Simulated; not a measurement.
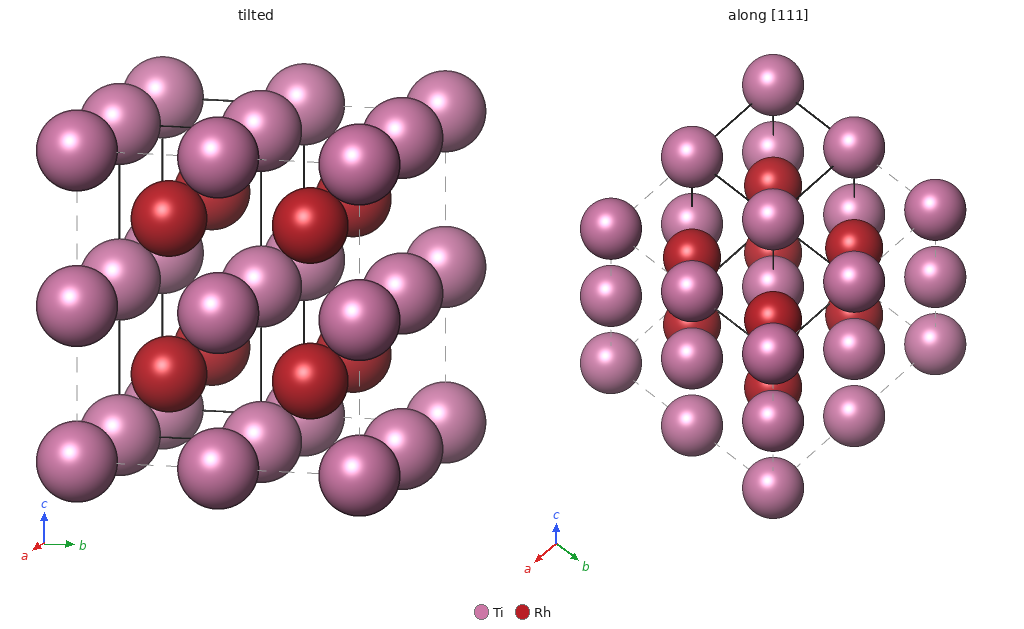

Spheres-only representation of a periodic structure, projected slightly off an axis and along [111]. Solid lines give the unit cell, repeated here 2×2×1 times.

Formula: TiRh. Strictly the space group is P4/mmm (No. 123, within 0.01 Å). It is a distorted form of a primitive cubic structure, space group Pm-3m (No. 221) within 0.25 Å: caesium chloride (CsCl, B2) type. In the cell are 2 Ti, 2 Rh, which makes 2 formula units. Ti is linked to eight Rh and two Ti. Around each Rh lie eight Ti and two Rh. Some metal-metal contacts may not be counted.

It derives from a structure listed in the Materials Project. What is shown is the relaxed result from DFT PBE, scalar-relativistic, plane waves, PAW.

Time and hardware: a run of the PBE cell relaxation behind this (4 atoms in its input) needed 3.3 min on one thread of Arm Neoverse V1, with a peak memory of 0.48 GiB. The host was shared with other jobs. The program was a development build.
